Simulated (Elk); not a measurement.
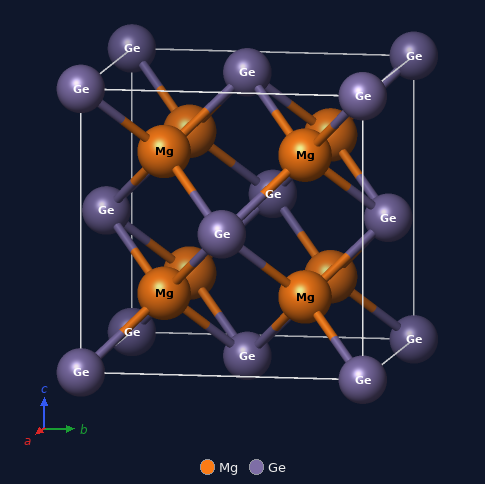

Ball-and-stick drawing of the structure, looking slightly off an axis. The outline marks the conventional unit cell.

Edges and angles: a = 6.28 Å, b = 6.28 Å, c = 6.28 Å, α = 90.00°, β = 90.00°, γ = 90.00°.

Count the atoms and give the formula.

Answer. Mg2Ge. The cell holds 8 Mg, 4 Ge, counting shared atoms by their share.

Which space group does it belong to?

Answer. Fm-3m (No. 225), with Mg on 8c and Ge on 4a.

What structure family is shown?

Answer. Antifluorite.

What lies around Mg?

Answer. Four Ge in a tetrahedral arrangement at about 2.7 Å.

How far does the bonding extend?

Answer. The bonds build a three-dimensional framework.

Starting structure: a structure listed in the Materials Project. The cell was then strained or its atoms displaced on purpose. It went into a calculation with Elk.

The Elk run behind this (3 atoms in its input) took 52 s (wall time) on one thread of Arm Neoverse V1. Command: `OMP_NUM_THREADS=1 elk`. The host was shared with other jobs, which can slow a run.
